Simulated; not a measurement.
## Electronic structure of WO3 (slab) in real space

The calculation's input:

```
crystal:
  lattice:
    - [3.8261309334, 0.0, 0.0]
    - [0.0, 3.8261309334, 0.0]
    - [0.0, 0.0, 24.5653273335]
  atoms:
    - { symbol: O, position: [0.0, 0.0, 0.3053083681] }
    - { symbol: W, position: [0.0, 0.0, 0.3831850209] }
    - { symbol: O, position: [0.0, 0.5, 0.3831850209] }
    - { symbol: O, position: [0.5, 0.0, 0.3831850209] }
    - { symbol: O, position: [0.0, 0.0, 0.4610616736] }
    - { symbol: W, position: [0.0, 0.0, 0.5389383264] }
    - { symbol: O, position: [0.0, 0.5, 0.5389383264] }
    - { symbol: O, position: [0.5, 0.0, 0.5389383264] }
    - { symbol: O, position: [0.0, 0.0, 0.6168149791] }
    - { symbol: W, position: [0.0, 0.0, 0.6946916319] }
    - { symbol: O, position: [0.0, 0.5, 0.6946916319] }
    - { symbol: O, position: [0.5, 0.0, 0.6946916319] }
basis:
  ecutwfc: 420
kpoints:
  mp_grid: { grid: [7, 7, 1] }
hamiltonian:
  xc: pbe
scf:
  occupations: { method: gaussian, width: 0.05 }
output:
  forces: true
  eigenvalues: true
  write_density: true
  write_potential: true
  elf: true
  volumetric_format: npy
relax:
  adjacent_minimum: "off"
  f_tol: 0.02
  max_steps: 60
efield:
  axis: 3
  dipole_correction: true
  ramp_width: 0.04
```

Run with:

```sh
dft run input.yaml --threads 1 --pin off --max-ram 2560MiB --backend cpu --events-out ev --progress --plain --runs-dir out
```

The fields are those of the run's last geometry, not of the input's.

Level of theory: DFT PBE, scalar-relativistic, plane waves, PAW.

In a PAW calculation such maps are meaningful between the atoms, not at the nuclei.

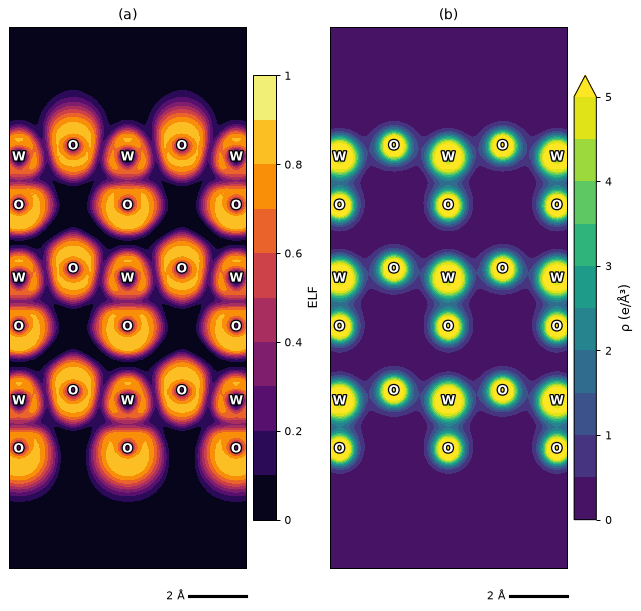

Figure 1. (a) electron localisation function; (b) valence pseudo-density on the (100) plane of the calculation cell, a cut from vacuum to vacuum.

### Interpret the plot.

The plane passes through O and W nuclei.
W–O (1.69 Å): ρ at the midpoint is about 2.1 e/Å³; the ELF peaks at about 0.75 in the valence shell of O, 0.5 Å from its nucleus, and is about 0.40 at the midpoint.
W–O (1.94 Å): ρ at the midpoint is about 1 e/Å³; the ELF peaks at about 0.80 in the valence shell of O, 0.6 Å from its nucleus, and drops to about 0.25 between the two atoms.
The density dies away to nearly zero in the vacuum.
The features right at W lie inside the PAW spheres, where the map follows smoothed inner orbitals and isn't to be read closely.

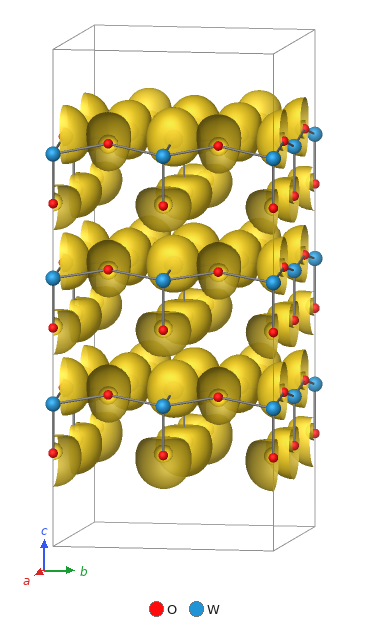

Figure 2. Isosurface of the ELF at 0.65 (yellow), seen slightly off an axis. Only the valence region is drawn (cores and ρ < 0.01 e/Å³ removed). Sticks mark near contacts.

### Describe the localisation domains.

The ELF exceeds this value in nine regions wrapped around O (the valence shell of each), counted in one cell of 12 atoms. Counts are for one cell; the picture repeats the cell along the surface.

### Does the calculation give a band gap?

It has no gap at the Fermi level at this level of theory.

The PBE relaxation behind this (12 atoms in its input) needed 6.2 min of wall time on one thread of Intel Xeon Platinum 8375C (Ice Lake), with a peak memory of 0.63 GiB. The host was shared with other jobs. The program was a development build.
